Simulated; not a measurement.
The structure in question:

```yaml
crystal:
  lattice:
    - [3.33566, 0.00000, 0.00000]
    - [-1.66783, 2.88876, 0.00000]
    - [0.00000, 0.00000, 16.45973]
  atoms:
    - { symbol: W, position: [0.00000, 0.00000, 0.50000] }
    - { symbol: Se, position: [0.33333, 0.66667, 0.60015] }
    - { symbol: Se, position: [0.33333, 0.66667, 0.39985] }
```

**What would you see if this were drawn?**

The formula is WSe$_{2}$. One cell contains 1 W, 2 Se, 3 atoms in all. About every W there are six Se in a trigonal prismatic arrangement at 2.53 Å. Se is coordinated by three W in a trigonal pyramidal arrangement at 2.53 Å. Not all metal-metal contacts are counted. The bonds build WSe2 layers parallel to (001).

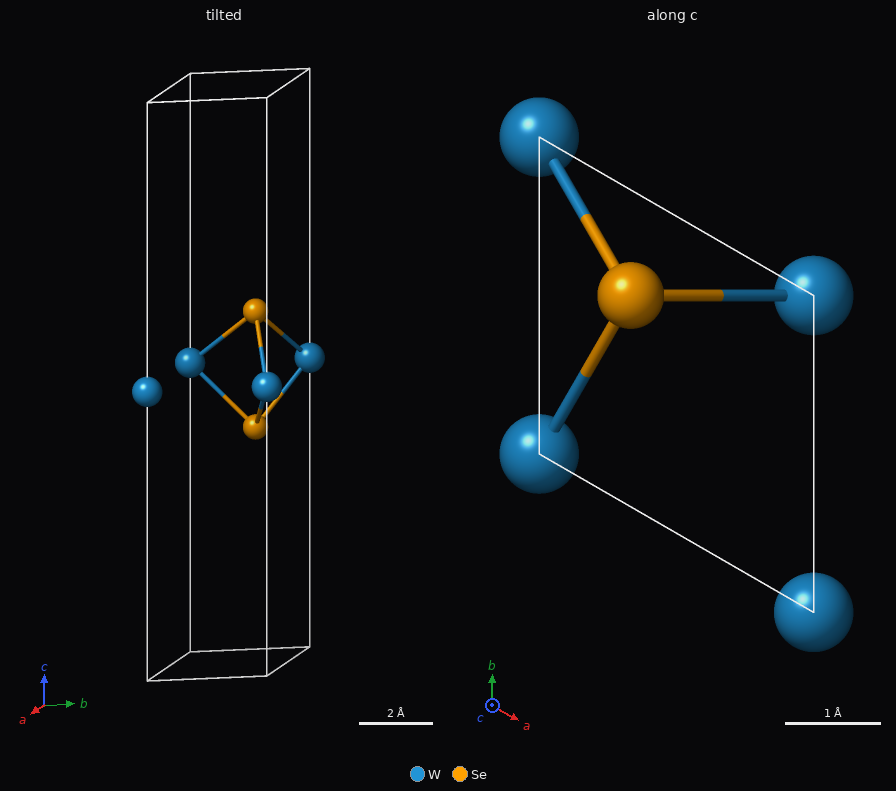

Drawn in the ball-and-stick manner and seen slightly off an axis and along the c axis. Thin lines show the simulation cell, with boundary atoms drawn in all their periodic places. Colours: tungsten blue, selenium orange.

Source of the structure: a structure listed in the Materials Project. The cell was then strained or its atoms displaced on purpose. It went into a calculation with the program.

Timing: the run behind this (3 atoms in its input, 2 SCF iterations) took 32 s of wall time on one thread of AMD EPYC 7571, with a peak memory of 0.5 GiB. The command was `dft run input.yaml --threads 1 --pin off --max-ram 2560MiB --backend cpu --events-out ev --progress --plain --runs-dir out`. The host was shared, and the program was a development build.
